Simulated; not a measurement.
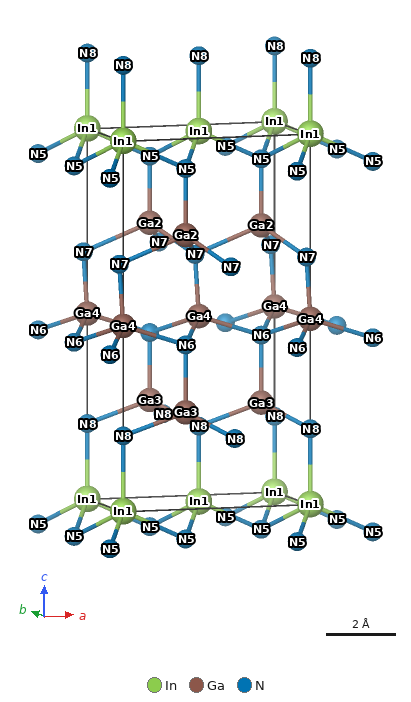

Figure 1. The input geometry of run 1 (ball-and-stick view of the cell 2 times as large as that of the calculation, set on its symmetry axes, seen slightly off an axis; bonded neighbours outside the cell are drawn too; atoms are numbered from 1 in the order of the input). An atom can appear more than once, as a periodic image. Near neighbours in the periodic cell (some may lie outside the picture): In has 4 N at 2.10 to 2.20 Å; Ga has 4 N at 1.81 to 2.17 Å; N has 1 Ga at 1.94 Å and 3 In at 2.10 Å; N has 4 Ga at 1.81 to 2.17 Å; N has 3 Ga at 2.01 Å and 1 In at 2.20 Å.

**What a change does: single-point calculation on InGa3N4**

System: InGa3N4 (Cm, 8 atoms in the cell).
Method of run 1: DFT r2SCAN, scalar-relativistic, plane waves, PAW, no spin polarisation.

The structure derives from a Materials Project entry. Text and figures count atoms from 1; the logs count them from 0 in places.

**Input file, run 1**
```yaml
crystal:
  lattice:
    - [3.3056061984, 0.0, 0.0]
    - [-1.6528030992, 2.8627389427, 0.0]
    - [0.0, 0.0, 10.825164]
  atoms:
    - { symbol: In, position: [0.0, 0.0, 0.998534] }
    - { symbol: Ga, position: [0.6666666667, 0.3333333333, 0.259491] }
    - { symbol: Ga, position: [0.6666666667, 0.3333333333, 0.738009] }
    - { symbol: Ga, position: [0.0, 0.0, 0.498224] }
    - { symbol: "N", position: [0.6666666667, 0.3333333333, 0.079963] }
    - { symbol: "N", position: [0.6666666667, 0.3333333333, 0.555965] }
    - { symbol: "N", position: [0.0208790336, 0.0417580671, 0.3312479831] }
    - { symbol: "N", position: [0.0, 0.0, 0.795179] }
basis:
  ecutwfc: 500
kpoints:
  mp_grid: { grid: [12, 12, 4] }
hamiltonian:
  xc: r2scan
scf:
  occupations: { method: gaussian, width: 0.05 }
output:
  forces: true
  stress: true
  eigenvalues: true
```

Command:
```bash
dft run input.yaml --threads 2 --pin off --max-ram 5120MiB --backend cpu --events-out ev --progress --plain --runs-dir out
```

Hardware: 2 threads of AMD EPYC (Zen 5), 32 GiB of memory available, shared host.

**Output, shortened to warnings, some set-up lines, iterations and results (run 1)**
```
Basis set: ecut = 500 eV, 2571 PW (Γ), exchange–correlation on 100×100×320 points (64 copies of the dense FFT grid, shifted against one another)
Symmetry: 2 space group operations
k-points: 164 of 576 (time reversal used)
Initial density: superposition of atomic densities (neutral atoms: chi_scale 0, normalization atom), corrected by the library's trained network
[...]
SCF iter   1: F=—  HF=-18524.996409 eV  |F-HF|=—  |Δ(HF+E_count)|=         —  Δρ=1.16e-2  dr2=7.48e-2  dr2_τ=3.23e-1  ethr=1.77e-3  ⟨swp⟩=6.4  Hψ=27791  notcnv=0  defer=16
SCF iter   2: F=—  HF=-18525.097721 eV  |F-HF|=—  |Δ(HF+E_count)|=   1.01e-1  Δρ=5.50e-3  dr2=2.08e-2  dr2_τ=8.01e-4  ethr=1.04e-4  ⟨swp⟩=2.5  Hψ=15368  notcnv=0  defer=512
SCF iter   3: F=—  HF=-18525.096318 eV  |F-HF|=—  |Δ(HF+E_count)|=   1.40e-3  Δρ=3.22e-3  dr2=4.89e-3  dr2_τ=2.21e-4  ethr=2.89e-5  ⟨swp⟩=2.9  Hψ=13015  notcnv=0  defer=348
SCF iter   4: F=—  HF=-18525.096348 eV  |F-HF|=—  |Δ(HF+E_count)|=   2.99e-5  Δρ=3.84e-4  dr2=1.40e-4  dr2_τ=3.61e-5  ethr=6.80e-6  ⟨swp⟩=2.0  Hψ=12608  notcnv=0  defer=348
SCF iter   5: F=—  HF=-18525.096396 eV  |F-HF|=—  |Δ(HF+E_count)|=   4.88e-5  Δρ=1.76e-4  dr2=2.59e-5  dr2_τ=4.00e-6  ethr=1.95e-7  ⟨swp⟩=2.0  Hψ=12425  notcnv=0  defer=348
SCF iter   6: F=—  HF=-18525.096401 eV  |F-HF|=—  |Δ(HF+E_count)|=   5.03e-6  Δρ=6.30e-5  dr2=3.43e-6  dr2_τ=4.54e-7  ethr=3.59e-8  ⟨swp⟩=2.1  Hψ=12084  notcnv=0  defer=348
SCF iter   7: F=—  HF=-18525.096403 eV  |F-HF|=—  |Δ(HF+E_count)|=   1.33e-6  Δρ=1.42e-5  dr2=2.31e-7  dr2_τ=1.82e-8  ethr=4.77e-9  ⟨swp⟩=2.0  Hψ=11992  notcnv=0  defer=348
SCF iter   8: F=-18525.096403 eV  HF=-18525.096403 eV  |F-HF|=7.09e-9  |Δ(HF+E_count)|=   6.14e-8  Δρ=4.86e-6  dr2=2.16e-8  dr2_τ=1.73e-9  ethr=1.39e-10  ⟨swp⟩=9.8  Hψ=30156  …
SCF 1 converged in 8 iterations: F = -18525.096403 eV  dr2 = 2.16e-8
SCF converged after 8 iterations
Free energy (F): -18525.096403 eV
Harris-Foulkes:  -18525.096403 eV  (|F-HF|=7.09e-9)
Internal energy: -18525.096403 eV  (E = F + TS)
E sigma→0 (E₀):  -18525.096403 eV
Fermi energy:    9.607648 eV
--- Per-component energies (eV) ---
  E_band       = -89.614256
  E_kinetic    = 1109.861624
  E_local      = -7373.838631  (includes V_loc(G=0)·N_el)
  E_nonlocal   = 1844.604307
  E_hartree    = 3303.706194
  E_xc         = -622.361969
  E_vxc        = -617.149058  (∫ρ·V_xc dr)
  E_paw        = -10729.150034  (= ΣΔE_a)
  E_vpaw       = -1695.978824  (= ΣTr[D̂ρ^β])
  E_aug_tail   = -0.000062  (compensation charges beyond the density's cutoff)
  E_vtau       = 35.471159  (kinetic-family band-sum trace: ∫τ·v_τ [+ j·A + Jᵃ·Aᵃ] dr)
  E_ewald      = -6056.805911
  E_core_change = -1.111922  (= ΣΔE_core)
  E_smearing   = -0.000000  (= −TS)
  E_closure    = 0.000000  (closes the sum)
  Σ components = -18525.096403   (vs F -18525.096403, Δ=0.00e0)
--- Forces (eV/Å), atoms counted from 1 ---
  atom   1  In     0.00000000     0.00652396    -0.21143824
  atom   2  Ga     0.00000000     0.49889125     0.96173076
  atom   3  Ga    -0.00000000     0.01173240    -0.44925824
  atom   4  Ga     0.00000000     0.00152351     2.18105749
  atom   5  N      0.00000000     0.02930097     0.40182883
  atom   6  N      0.00000000     0.04521308     0.52011332
  atom   7  N     -0.00000000    -0.59244322    -3.76258517
  atom   8  N      0.00000000    -0.00074320     0.35861115
  max |Σ_I F_I| component: 5.99e-5 eV/Å
--- Stress (GPa, compression-positive) ---
       -5.246460       0.000000      -0.000000
        0.000000      -6.137227      -0.521436
       -0.000000      -0.521439      -1.180042
  P = ⅓ Tr σ = -4.1879 GPa (-41.879 kbar)
```

Run 2 used a changed input.

**The two runs side by side**

```csv
quantity,run 1,run 2
outcome,converged,converged
free energy per atom (eV),−2315.6371,−2315.6725
gap on the mesh (eV),1.01,0.82
pressure (GPa),−4.19,−5.53
largest force (eV/Å),3.809,1.130
SCF iterations,8,8
irreducible k-points,164,164
plane waves at Γ,2571,2571
wall time (shared host),26 s,28 s
```

Which change of the input explains these differences?

The change (lines with − go, lines with + come):
```diff
-    - { symbol: "N", position: [0.0208790336, 0.0417580671, 0.3312479831] }
+    - { symbol: "N", position: [-0.0069631577, -0.0139263154, 0.3114962036] }
```

With the same functional and potentials, run 2 lies 35.5 meV per atom lower. The gap on the mesh goes from 1.01 to 0.82 eV. The pressure goes from −4.19 to −5.53 GPa. The largest force goes from 3.809 to 1.130 eV/Å. The number of SCF iterations is the same.

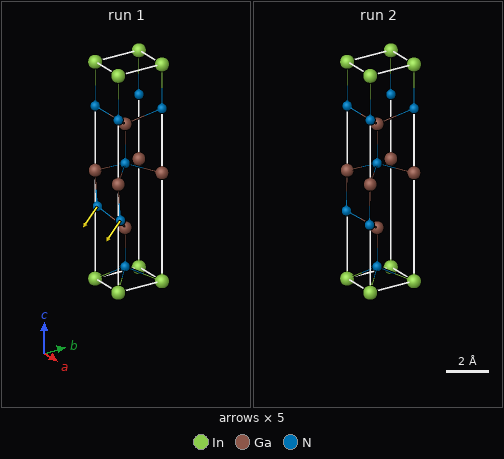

Figure 2. The two input geometries at one scale (ball-and-stick view of the cell of the calculation, seen slightly off an axis). The yellow arrows on the first give the shifts of the atoms relative to the cell, magnified 5 times. The largest move is that of an N atom, 0.27 Å. In and Ga stay in place. The lattice vectors keep their values. Among the contacts that change: Ga–N 2.172 → 1.952 Å, Ga–N 1.811 → 2.022 Å.

**Output, shortened to warnings, some set-up lines, iterations and results (run 2)**
```
Basis set: ecut = 500 eV, 2571 PW (Γ), exchange–correlation on 100×100×320 points (64 copies of the dense FFT grid, shifted against one another)
Symmetry: 2 space group operations
k-points: 164 of 576 (time reversal used)
Initial density: superposition of atomic densities (neutral atoms: chi_scale 0, normalization atom), corrected by the library's trained network
[...]
SCF iter   1: F=—  HF=-18525.278697 eV  |F-HF|=—  |Δ(HF+E_count)|=         —  Δρ=1.15e-2  dr2=6.20e-2  dr2_τ=3.15e-1  ethr=1.77e-3  ⟨swp⟩=6.5  Hψ=27826  notcnv=0  defer=15
SCF iter   2: F=—  HF=-18525.381318 eV  |F-HF|=—  |Δ(HF+E_count)|=   1.03e-1  Δρ=5.49e-3  dr2=1.96e-2  dr2_τ=7.15e-4  ethr=8.62e-5  ⟨swp⟩=2.5  Hψ=15306  notcnv=0  defer=560
SCF iter   3: F=—  HF=-18525.380087 eV  |F-HF|=—  |Δ(HF+E_count)|=   1.23e-3  Δρ=3.24e-3  dr2=4.79e-3  dr2_τ=2.09e-4  ethr=2.73e-5  ⟨swp⟩=2.9  Hψ=13082  notcnv=0  defer=396
SCF iter   4: F=—  HF=-18525.380163 eV  |F-HF|=—  |Δ(HF+E_count)|=   7.60e-5  Δρ=3.21e-4  dr2=8.42e-5  dr2_τ=2.41e-5  ethr=6.65e-6  ⟨swp⟩=2.0  Hψ=12479  notcnv=0  defer=396
SCF iter   5: F=—  HF=-18525.380212 eV  |F-HF|=—  |Δ(HF+E_count)|=   4.90e-5  Δρ=1.45e-4  dr2=1.55e-5  dr2_τ=2.11e-6  ethr=1.17e-7  ⟨swp⟩=2.0  Hψ=12564  notcnv=0  defer=396
SCF iter   6: F=—  HF=-18525.380220 eV  |F-HF|=—  |Δ(HF+E_count)|=   8.56e-6  Δρ=6.08e-5  dr2=4.14e-6  dr2_τ=4.83e-7  ethr=2.15e-8  ⟨swp⟩=2.0  Hψ=12281  notcnv=0  defer=396
SCF iter   7: F=—  HF=-18525.380220 eV  |F-HF|=—  |Δ(HF+E_count)|=   1.08e-7  Δρ=1.42e-5  dr2=1.89e-7  dr2_τ=2.02e-8  ethr=5.75e-9  ⟨swp⟩=2.0  Hψ=12254  notcnv=0  defer=396
SCF iter   8: F=-18525.380220 eV  HF=-18525.380220 eV  |F-HF|=1.14e-8  |Δ(HF+E_count)|=   5.29e-8  Δρ=5.60e-6  dr2=3.15e-8  dr2_τ=3.29e-9  ethr=1.39e-10  ⟨swp⟩=10.2  Hψ=30237 …
SCF 1 converged in 8 iterations: F = -18525.380220 eV  dr2 = 3.15e-8
SCF converged after 8 iterations
Free energy (F): -18525.380220 eV
Harris-Foulkes:  -18525.380220 eV  (|F-HF|=1.14e-8)
Internal energy: -18525.380220 eV  (E = F + TS)
E sigma→0 (E₀):  -18525.380220 eV
Fermi energy:    9.754502 eV
--- Per-component energies (eV) ---
  E_band       = -89.780477
  E_kinetic    = 1109.131227
  E_local      = -7338.507099  (includes V_loc(G=0)·N_el)
  E_nonlocal   = 1844.666454
  E_hartree    = 3286.546849
  E_xc         = -622.092563
  E_vxc        = -616.764773  (∫ρ·V_xc dr)
  E_paw        = -10729.584929  (= ΣΔE_a)
  E_vpaw       = -1696.840558  (= ΣTr[D̂ρ^β])
  E_aug_tail   = -0.000067  (compensation charges beyond the density's cutoff)
  E_vtau       = 35.437007  (kinetic-family band-sum trace: ∫τ·v_τ [+ j·A + Jᵃ·Aᵃ] dr)
  E_ewald      = -6074.428171
  E_core_change = -1.111922  (= ΣΔE_core)
  E_smearing   = -0.000000  (= −TS)
  E_closure    = -0.000000  (closes the sum)
  Σ components = -18525.380220   (vs F -18525.380220, Δ=0.00e0)
--- Forces (eV/Å), atoms counted from 1 ---
  atom   1  In     0.00000000    -0.00295389     0.22294995
  atom   2  Ga    -0.00000000    -0.41325165    -0.43905256
  atom   3  Ga    -0.00000000    -0.00395152     0.04246710
  atom   4  Ga     0.00000000    -0.05528672    -0.36232505
  atom   5  N      0.00000000    -0.01577781    -0.23695817
  atom   6  N     -0.00000000    -0.01288428    -0.13258496
  atom   7  N      0.00000000     0.50413279     1.01139250
  atom   8  N      0.00000000    -0.00002707    -0.10583605
  max |Σ_I F_I| component: 5.28e-5 eV/Å
--- Stress (GPa, compression-positive) ---
       -5.701582       0.000000      -0.000000
        0.000000      -4.807503       0.187935
       -0.000000       0.187935      -6.076204
  P = ⅓ Tr σ = -5.5284 GPa (-55.284 kbar)
```

For run 2: The cell is under a tension of 5.5 GPa at this level, so it is not at its volume of zero pressure.
